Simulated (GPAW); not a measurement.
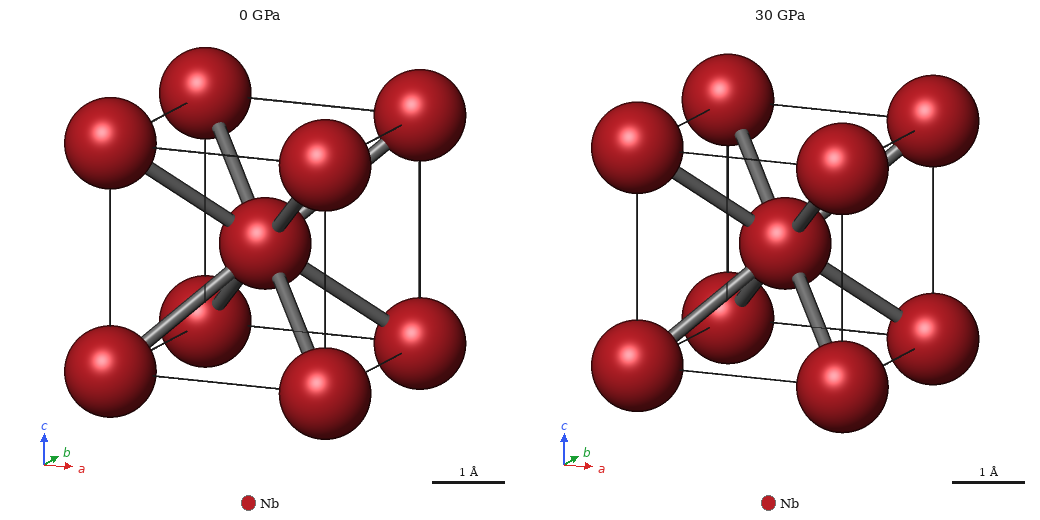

Nb, body-centred cubic (W type), space group Im-3m (No. 229), relaxed (cell and atoms) under a series of hydrostatic pressures; the conventional cell is drawn at the lowest and the highest, to one scale (sticks follow a distance rule). The start was a structure as deposited in the Crystallography Open Database.

Alike in all runs: GPAW 26.7.0; functional PBEsol; potentials PAW data sets generated in the run's folder for this functional; cutoff 600 eV; k mesh 11 × 11 × 11 on the run's cell of 1 atom; occupations fermi-dirac, width 0.05 eV; no spin polarisation; no spin-orbit coupling.

```tsv
pressure (GPa)	volume (Å³/atom)	a (Å)
0.0	17.513	3.272
2.1	17.320	3.260
5.1	?	?
10.1	16.625	3.216
20.1	15.894	3.168
30.0	15.265	3.125
```

Fit a third-order Birch-Murnaghan equation to the rows given and use it to fill in the volume that is left out.

The fit gives V0 = 17.52 Å³/atom, B0 = 180 GPa and B0′ = 2.9, which puts the volume at 5.1 GPa at 17.05 Å³/atom. The run gave volume 17.046 Å³/atom; a 3.243 Å.

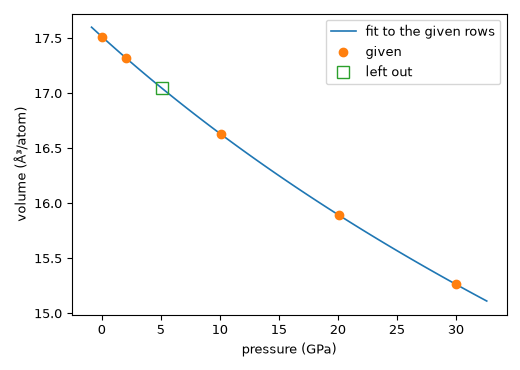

Volume against pressure, with the fit. The structure was kept in its own symmetry, so a change to another phase within this range wouldn't be seen.

Caveat: later steps reuse the first step's grids.

Run times: 6 timed runs behind this (PBEsol cell relaxation) needed 22 to 29 s of wall time each (median 22 s), on one thread of Arm Neoverse V2. The hosts were shared with other jobs.
